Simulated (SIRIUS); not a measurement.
# A series of single points on YN

System: YN (Fm-3m, 2 atoms in the cell).
Method: Kohn-Sham DFT of a periodic cell, PBEsol, dojo-sr-pbesol-0.4.1-standard, no spin polarisation (SIRIUS 7.10.0).

The 7 runs differ only in the geometry, by an even scaling of the cell at fixed fractional positions. The structure derives from an entry of the Crystallography Open Database.

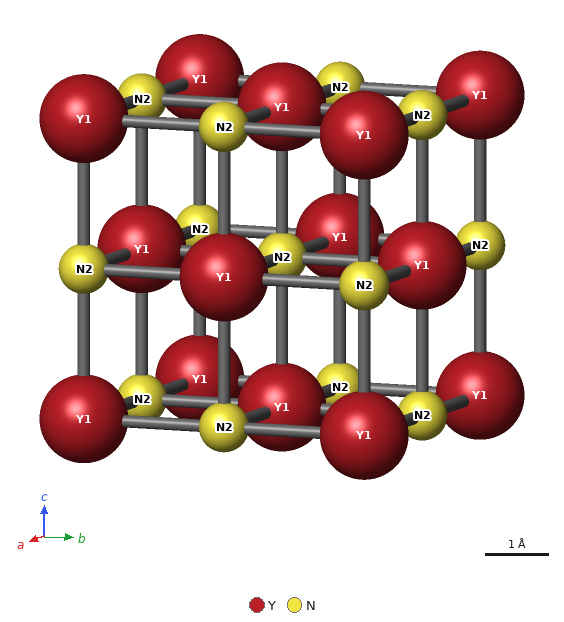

Figure 1. The structure of run 4 (ball-and-stick view of the cell 4 times as large as that of the calculation, set on its symmetry axes, seen slightly off an axis; atoms are numbered from 1 in the order of the input). An atom can appear more than once, as a periodic image.

## Input of run 4
```
{
  "control": {
    "processing_unit": "cpu",
    "verbosity": 2,
    "num_bands_to_print": 15,
    "print_forces": true,
    "print_stress": true
  },
  "parameters": {
    "electronic_structure_method": "pseudopotential",
    "xc_functionals": ["XC_GGA_X_PBE_SOL", "XC_GGA_C_PBE_SOL"],
    "gk_cutoff": 9.2,
    "pw_cutoff": 18.4,
    "ngridk": [9, 9, 9],
    "shiftk": [0, 0, 0],
    "smearing": "fermi_dirac",
    "smearing_width": 0.0018374661,
    "num_bands": 15,
    "num_mag_dims": 0,
    "num_dft_iter": 100,
    "energy_tol": 1e-08,
    "density_tol": 1e-06
  },
  "iterative_solver": {
    "type": "davidson",
    "min_tolerance": 1e-09,
    "tolerance_scale": [0.1, 0.25]
  },
  "mixer": {
    "type": "anderson",
    "beta": 0.7,
    "max_history": 8
  },
  "settings": {
    "tol_ne": 1e-10,
    "pseudo_grid_cutoff": 6.5
  },
  "unit_cell": {
    "lattice_vectors": [
      [0.0, 4.6080971549, 4.6080971549],
      [4.6080971549, 0.0, 4.6080971549],
      [4.6080971549, 4.6080971549, 0.0]
    ],
    "atom_coordinate_units": "lattice",
    "atom_types": ["Y", "N"],
    "atom_files": {
      "Y": "Y.json",
      "N": "N.json"
    },
    "atoms": {
      "Y": [
        [0.0, 0.0, 0.0]
      ],
      "N": [
        [0.5, 0.5, 0.5]
      ]
    }
  }
}
```

Command:
```bash
upf_to_json Y.upf
upf_to_json N.upf
OMP_NUM_THREADS=1 sirius.scf --input=sirius.json --output=out.json --task=0
```

Run 3 has the same physical settings and fractional positions; its lattice vectors (Å) are:
```
   0.000000    2.422134    2.422134
   2.422134    0.000000    2.422134
   2.422134    2.422134    0.000000
```

## Results, with one run withheld

| run | volume per atom (Å³) | free energy per atom, from the lowest run given (meV) | pressure (GPa) | gap on the mesh (eV) |
| --- | --- | --- | --- | --- |
| 1 | 13.630 | 18.06 | 9.34 | 0.04 |
| 2 | 13.920 | 5.03 | 5.12 | 0.08 |
| 3 | 14.210 | ? | ? | ? |
| 4 | 14.500 | 0.00 | −2.10 | 0.16 |
| 5 | 14.790 | 6.62 | −5.18 | 0.19 |
| 6 | 15.080 | 18.54 | −7.95 | 0.23 |
| 7 | 15.370 | 35.21 | −10.44 | 0.26 |

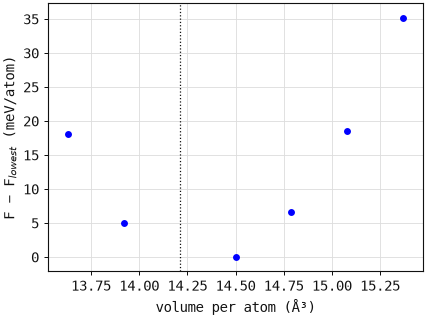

Figure 2. Free energy per atom of the runs given; the dotted line marks run 3.

Fit the runs given and predict run 3.

A cubic polynomial in V^(−2/3) (the Birch–Murnaghan form), fitted to the 6 runs given, misses them by under 0.01 meV per atom. With x = V^(−2/3) − 0.16797 Å⁻², it reads F = 0.36654 − 1931 x + 5.9596e+05 x² + 3.5113e+05 x³ (meV per atom). At run 3 it gives −0.75 meV per atom, and the run itself gives −0.75. The slope of the fit gives a pressure −dF/dV of 1.33 GPa there, and the run prints 1.32 GPa. The fit has its minimum at 14.319 Å³ per atom, where V d²F/dV² gives 171 GPa: the bulk modulus at this level, since symmetry fixes the shape and the positions. The gap on the mesh goes, without turning, from 0.04 eV in run 1 to 0.26 eV in run 7; run 3 has 0.12 eV. These are gaps of this functional on this mesh, which can miss the band edges; they aren't the measured gap.

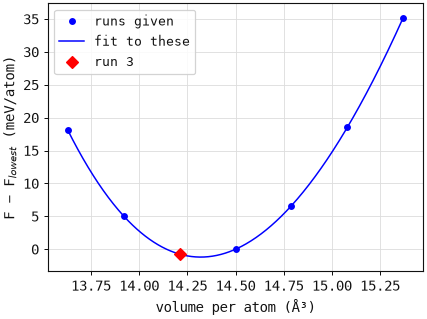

Figure 3. The fit and the withheld run.

## Some lines of the output (run 3)
```
[...]
[find] Total energy                   :     -51.25407363 (Ha),    -102.50814726 (Ry)
[find] Free energy (E-TS)             :     -51.25409798 (Ha),    -102.50819596 (Ry)
[find] band gap (eV)                  :       0.12449889
[find] Efermi                         :       0.45840857
[find] Total energy                   :     -51.25407355 (Ha),    -102.50814710 (Ry)
[find] Free energy (E-TS)             :     -51.25409799 (Ha),    -102.50819598 (Ry)
[find] band gap (eV)                  :       0.12363174
[find] Efermi                         :       0.45841682
[find] Total energy                   :     -51.25407354 (Ha),    -102.50814707 (Ry)
[find] band gap (eV)                  :       0.12352479
[find] Efermi                         :       0.45841803
[find] Total energy                   :     -51.25407354 (Ha),    -102.50814708 (Ry)
[find] band gap (eV)                  :       0.12356845
[find] Efermi                         :       0.45841739
```

Timing: 7 timed runs behind this (PBEsol single point; inputs of 2 atoms) took 30 to 46 s of wall time each (median 40 s), on one thread of Arm Neoverse V1. The hosts were shared with other jobs.
